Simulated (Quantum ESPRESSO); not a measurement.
## Energy of AlRh along an even scaling of the cell

System: AlRh (Pm-3m, 2 atoms in the cell).
Method: Kohn-Sham DFT of a periodic cell, PBEsol, GBRV 1.5 PBEsol, no spin polarisation (Quantum ESPRESSO 7.5).

The 7 runs differ only in the geometry, by an even scaling of the cell at fixed fractional positions. The structure derives from a Materials Project entry.

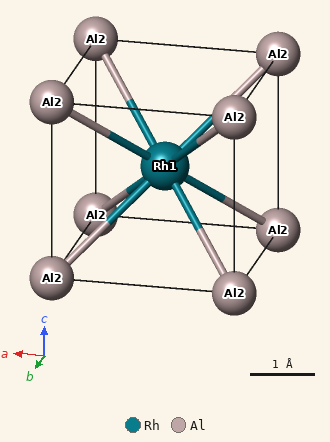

Figure 1. The structure of run 4 (ball-and-stick view of the cell of the calculation, seen at an oblique angle; atoms are numbered from 1 in the order of the input). An atom can appear more than once, as a periodic image.

### Input of run 4
```
&CONTROL
  calculation = 'scf'
  prefix = 'pwscf'
  outdir = './tmp'
  pseudo_dir = './pseudo'
  tstress = .true.
  disk_io = 'nowf'
/
&SYSTEM
  ibrav = 0
  nat = 2
  ntyp = 2
  ecutwfc = 45
  ecutrho = 360
  nbnd = 15
  occupations = 'smearing'
  smearing = 'fd'
  degauss = 0.00367493
/
&ELECTRONS
  conv_thr = 4d-10
  electron_maxstep = 120
  mixing_beta = 0.5
/
ATOMIC_SPECIES
Rh   102.9055 rh_pbesol_v1.4.uspp.F.UPF
Al    26.9815 al_pbesol_v1.uspp.F.UPF
CELL_PARAMETERS angstrom
   2.9773224700    0.0000000000    0.0000000000
   0.0000000000    2.9773224700    0.0000000000
   0.0000000000    0.0000000000    2.9773224700
ATOMIC_POSITIONS crystal
Rh     0.5000000000    0.5000000000    0.5000000000
Al     0.0000000000    0.0000000000    0.0000000000
K_POINTS automatic
9 9 9 0 0 0
```

Command:
```bash
OMP_NUM_THREADS=1 mpirun -n 2 pw.x -nk 2 -in pw.in > pw.out
```

Run 6 differs from it as follows:
```diff
-   2.9773224700    0.0000000000    0.0000000000
-   0.0000000000    2.9773224700    0.0000000000
-   0.0000000000    0.0000000000    2.9773224700
+   3.0165022587    0.0000000000    0.0000000000
+   0.0000000000    3.0165022587    0.0000000000
+   0.0000000000    0.0000000000    3.0165022587
```

### Results, with one run withheld

| run | volume per atom (Å³) | free energy per atom, from the lowest run given (meV) | pressure (GPa) |
| --- | --- | --- | --- |
| 1 | 12.404 | 29.33 | 13.73 |
| 2 | 12.668 | 11.28 | 8.23 |
| 3 | 12.932 | 1.80 | 3.31 |
| 4 | 13.196 | 0.00 | −1.10 |
| 5 | 13.460 | 5.06 | −5.04 |
| 6 | 13.724 | ? | ? |
| 7 | 13.988 | 32.97 | −11.71 |

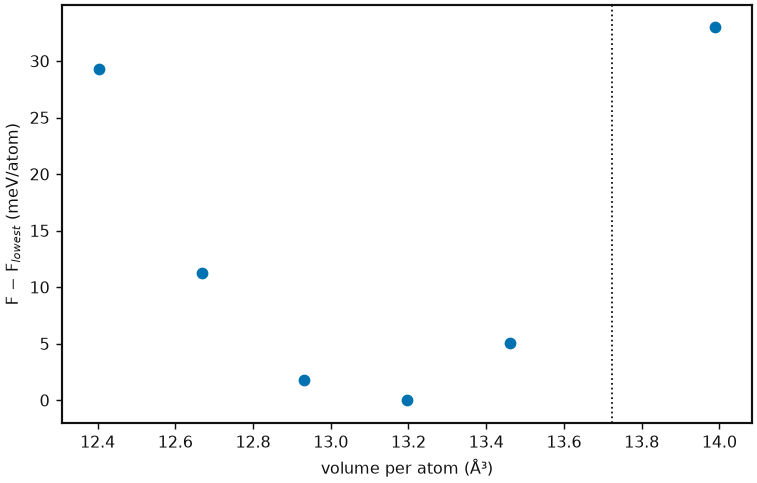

Figure 2. Free energy per atom of the runs given; the dotted line marks run 6.

Fit the runs given and predict run 6.

A cubic polynomial in V^(−2/3) (the Birch–Murnaghan form), fitted to the 6 runs given, misses them by under 0.01 meV per atom. With x = V^(−2/3) − 0.18003 Å⁻², it reads F = −0.14995 + 423.44 x + 6.087e+05 x² + 8.8403e+05 x³ (meV per atom). At run 6 it gives 16.26 meV per atom, and the run itself gives 16.27. The slope of the fit gives a pressure −dF/dV of −8.53 GPa there, and the run prints −8.56 GPa. The fit has its minimum at 13.129 Å³ per atom, where V d²F/dV² gives 213 GPa: the bulk modulus at this level, since symmetry fixes the shape and the positions.

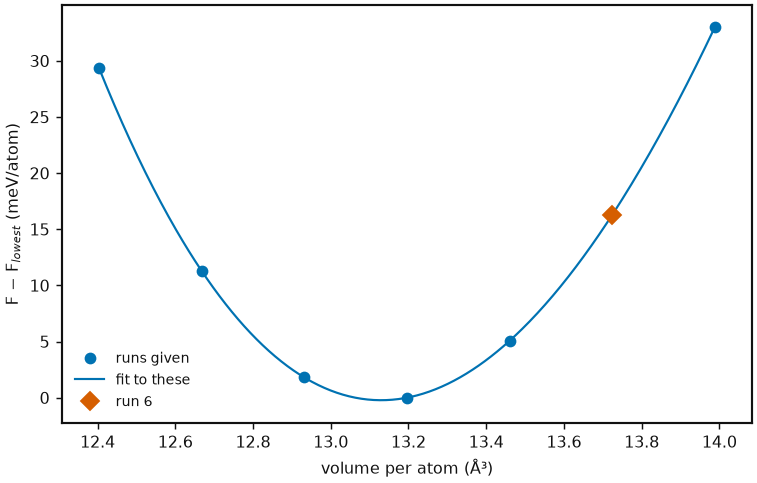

Figure 3. The fit and the withheld run.

### Some lines of the output (run 6)
```
[...]
     number of k points=    35  Fermi-Dirac smearing, width (Ry)=  0.0037
     total energy              =    -177.51629170 Ry
     total energy              =    -177.78958809 Ry
     total energy              =    -177.98057046 Ry
     total energy              =    -177.98251520 Ry
     total energy              =    -177.98259826 Ry
     total energy              =    -177.98262773 Ry
     total energy              =    -177.98262806 Ry
     total energy              =    -177.98262807 Ry
     the Fermi energy is    15.5736 ev
!    total energy              =    -177.98262807 Ry
     The total energy is F=E-TS. E is the sum of the following terms:
     Computing stress (Cartesian axis) and pressure
          total   stress  (Ry/bohr**3)                   (kbar)     P=      -85.64
```

Notes on the run: negative rho.

Cost: 7 timed runs behind this (PBEsol single point; inputs of 2 atoms) took 5.5 to 5.7 s of wall time each (median 5.6 s), on 2 MPI ranks of Arm Neoverse V1. The hosts were shared with other jobs.
